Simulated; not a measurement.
# AlAs: the cost of one run

Program: an electronic-structure code. Level of theory: DFT LDA, scalar-relativistic, plane waves, PAW. These are calculated values, not measurements.

4 further runs of the same task are left out: 1 that didn't finish, 3 set aside as unsound or not needed.

## (1) Starting point

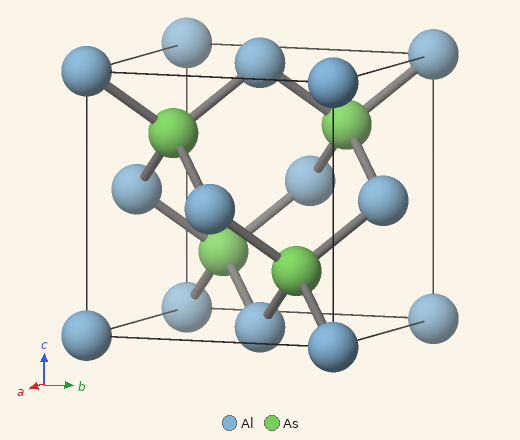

The starting structure, seen slightly off an axis (aluminium light blue, arsenic green). Atoms on the faces are drawn again on the opposite ones. The cell drawn here is the conventional one.

Structure file:

```
CELL_PARAMETERS angstrom
0.00000 2.81454 2.81454
2.81454 0.00000 2.81454
2.81454 2.81454 0.00000
ATOMIC_POSITIONS crystal
Al 0.00000 0.00000 0.00000
As 0.75000 0.75000 0.75000
```

This cell was relaxed beforehand with the same method: volume 22.30 Å³/atom, gap on the mesh 1.32 eV.

## (2) Relaxing at 16 GPa

At a set pressure the run lowers the enthalpy E + PV, so the energy alone may rise along the way.

Input file input.yaml:

```yaml
crystal:
  lattice:
    - [0.0, 2.8145444728, 2.8145444728]
    - [2.8145444728, 0.0, 2.8145444728]
    - [2.8145444728, 2.8145444728, 0.0]
  atoms:
    - { symbol: Al, position: [0.0, 0.0, 0.0] }
    - { symbol: As, position: [0.75, 0.75, 0.75] }
basis:
  ecutwfc: 420
kpoints:
  mp_grid: { grid: [8, 8, 8] }
hamiltonian:
  xc: lda
scf:
  occupations: { method: fixed }
output:
  forces: true
  stress: true
  eigenvalues: true
relax:
  adjacent_minimum: "off"
  f_tol: 0.001
  max_steps: 60
  cell: { stress_tol: 0.02, p_target: 16.0 }
```

Command:

```console
$ dft run input.yaml --threads 1 --pin off --max-ram 3072MiB --backend cpu --events-out ev --progress --plain --runs-dir out
```

Q: Estimate wall time and peak memory on 1 thread of Intel Xeon Platinum 8259CL at 2.50GHz (Skylake/Cascade Lake), shared host.

About 18 s, with a peak of 0.37 GiB.
